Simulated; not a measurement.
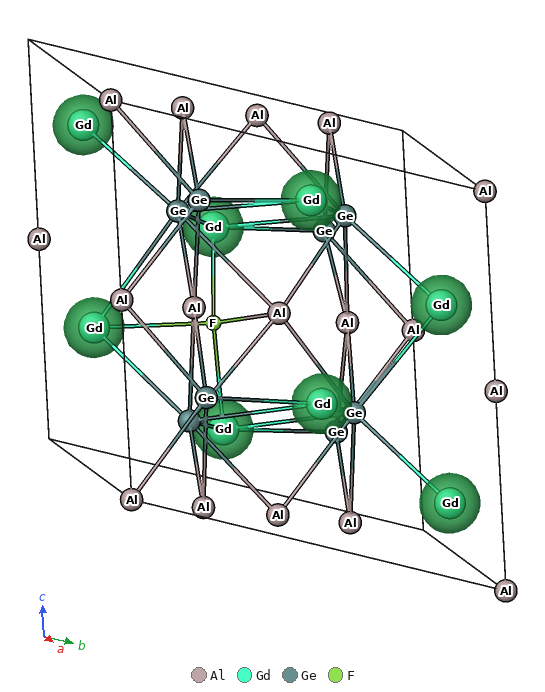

Gd$_{8}$Al$_{8}$Ge$_{8}$F (cell with a defect). Isosurface of the magnetisation density (up minus down) at +2 e/Å³ (green), seen slightly off an axis. Sticks mark near contacts.

Spin-polarised.

All numbers below come from DFT PBE, scalar-relativistic, plane waves, PAW.

```
Al Gd Ge F
1.0
    -2.04310    5.28659   -5.82500
    -2.04310    5.28659    5.82500
     8.17239    0.00000    0.00000
Al Gd Ge F
8 8 8 1
Cartesian
  2.0478 5.2449 -2.8474
  2.0485 5.3604 3.0869
  6.1280 5.2610 -2.9149
  6.1314 5.2565 2.9548
  2.0473 5.6096 -0.0691
  2.0445 5.2737 -5.7830
  6.1330 5.2596 0.0611
  6.1368 5.2521 -5.7715
  -0.0230 3.2278 1.5170
  -2.0213 8.4951 1.4741
  4.1143 3.2442 1.5131
  2.0278 8.5375 1.4755
  2.0132 2.0255 -1.4110
  -0.0342 7.3073 -1.4375
  6.1614 2.0109 -1.3964
  4.1285 7.2995 -1.4300
  0.0287 6.3319 1.5113
  0.0334 6.2836 -4.3111
  4.0572 6.3535 1.5121
  4.0603 6.3693 -4.3353
  -0.0113 4.1896 4.4039
  -0.1031 4.2100 -1.5062
  4.1053 4.1570 4.3988
  4.1908 4.1988 -1.5102
  2.0402 3.7940 0.3766
```

**Describe the spin distribution.**

The largest spin moments sit on Gd: +6.9 μB (×8) in one cell of 25 atoms: parallel moments (a ferromagnetic arrangement) in this solution. The cell of the calculation (25 atoms) carries 55.8 μB of net spin moment.

The PBE relaxation behind this (25 atoms in its input) took 5.6 min of wall time on 8 threads of AMD EPYC 9R45 (Zen 5), with a peak memory of 5.3 GiB. The command was `dft run input.yaml --threads 8 --pin off --max-ram 14336MiB --backend cpu --events-out ev --progress --plain --runs-dir out`. The host was shared, so the time is rough. The program was a development build.
